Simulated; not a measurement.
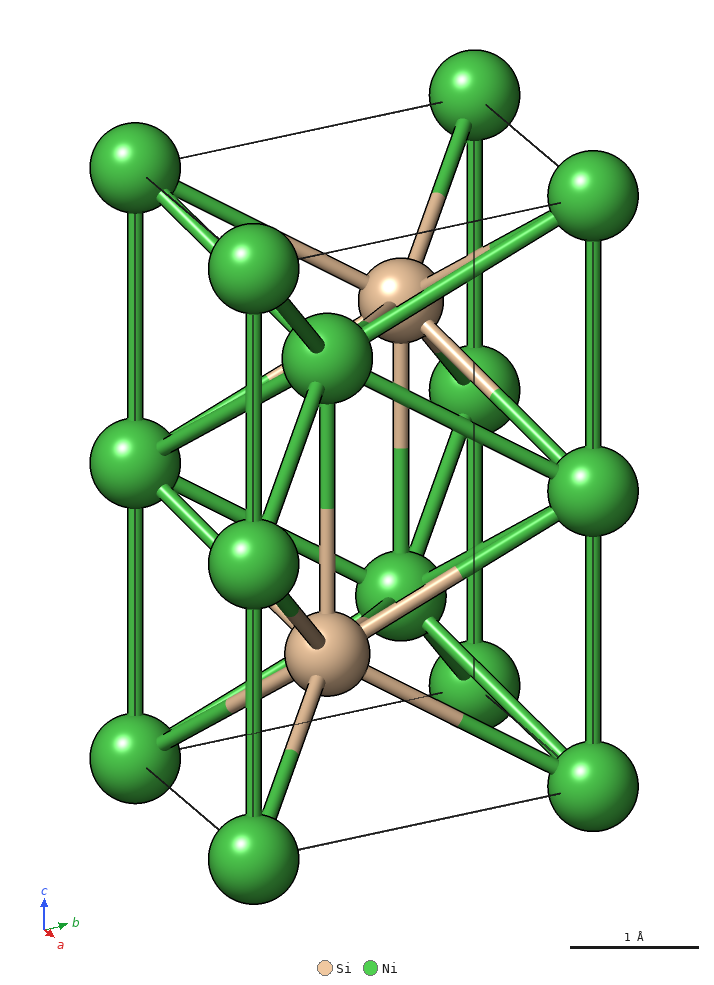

View slightly off an axis, drawn as a ball-and-stick model. Atoms at the boundary of the simulation cell (the box) are drawn once for each face, edge or corner they touch.

This input was run:
```yaml
crystal:
  lattice:
    - [3.7147636668, 0.0, 0.0]
    - [-1.8573818334, 3.2170797045, 0.0]
    - [0.0, 0.0, 4.729738761]
  atoms:
    - { symbol: Si, position: [0.3333333333, 0.6666666667, 0.75] }
    - { symbol: Si, position: [0.6666666667, 0.3333333333, 0.25] }
    - { symbol: Ni, position: [0.0, 0.0, 0.0] }
    - { symbol: Ni, position: [0.0, 0.0, 0.5] }
    - { symbol: Ni, position: [0.3333333333, 0.6666666667, 0.25] }
    - { symbol: Ni, position: [0.6666666667, 0.3333333333, 0.75] }
basis:
  ecutwfc: 500
kpoints:
  mp_grid: { grid: [12, 12, 8] }
hamiltonian:
  xc: r2scan
scf:
  occupations: { method: gaussian, width: 0.1 }
output:
  forces: true
  stress: true
  eigenvalues: true
```
Run as:
```sh
dft run input.yaml --threads 1 --pin off --max-ram 2560MiB --backend cpu --events-out ev --progress --plain --runs-dir out
```

Setup: DFT r2SCAN, scalar-relativistic, plane waves, PAW; a cutoff energy of 500 eV, Brillouin-zone sampling on a 12×12×8 mesh, Gaussian smearing of 0.1 eV, no spin polarisation (a spin-restricted run, not always the ground state).

Is it conducting or gapped at this level?

No gap: in this calculation bands cross the Fermi level.

State the hydrostatic pressure.

The computed pressure is 37.2 GPa (compressed: it would expand). The stress isn't hydrostatic: its largest component is 39.1 GPa in size.

Its origin is a structure as deposited in the Crystallography Open Database. Later steps of the study changed the cell or its atoms. A calculation with the program used it as input.

At this level of theory the cell isn't at rest (compressed, at 37 GPa), so its distances can differ from those at equilibrium, the more so the softer the solid.

The r2SCAN single point behind this (6 atoms in its input) took 42 s (wall time) on one thread of Arm Neoverse V2, with a peak memory of 0.63 GiB. The host was shared with other jobs. The program was a development build.
